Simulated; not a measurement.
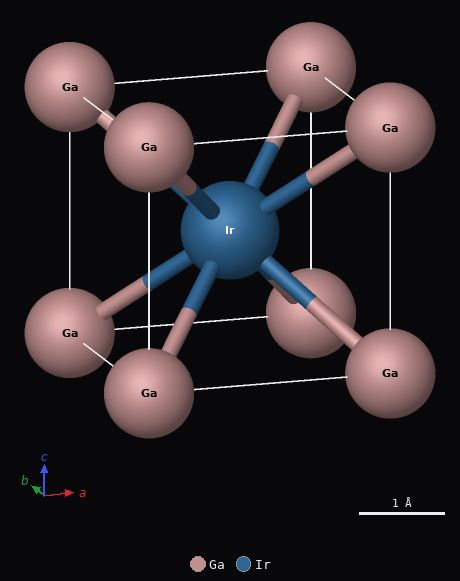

Normal modes of solid GaIr, space group Pm-3m (No. 221), at the zone centre. Style: ball-and-stick. Shown: the cell of the calculation, slightly off an axis.

Method: DFT PBEsol, scalar-relativistic, plane waves, PAW. (plane-wave cutoff 420 eV; k-point mesh 14 × 14 × 14; occupations fermi dirac; smearing width 0.15 eV; no spin polarisation)

The frequencies depend somewhat on the k-mesh and the smearing.

**Give the spectrum at this point.**

The calculation's cell holds 2 atoms, so there are 3 optical modes, in 1 level. The optical modes span T₁u. No level is unstable.

```csv
level,symmetry,frequency (cm⁻¹),activity
1,T₁u,179,infrared-active
```

In this calculation the crystal has no gap, so free carriers would screen its infrared response.

The displacement patterns (one member of each degenerate set):

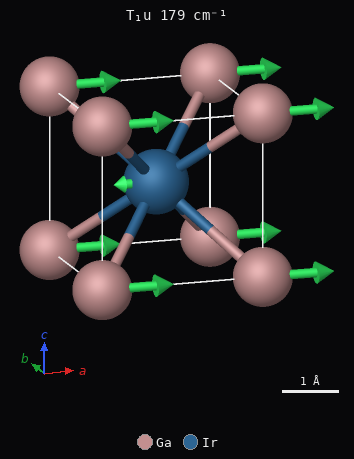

Timing: a run of the PBEsol phonon calculation behind this needed 39 s (wall time) on one thread of Arm Neoverse V2, with a peak memory of 0.74 GiB. The host was shared, so the time is rough. The program was a development build.
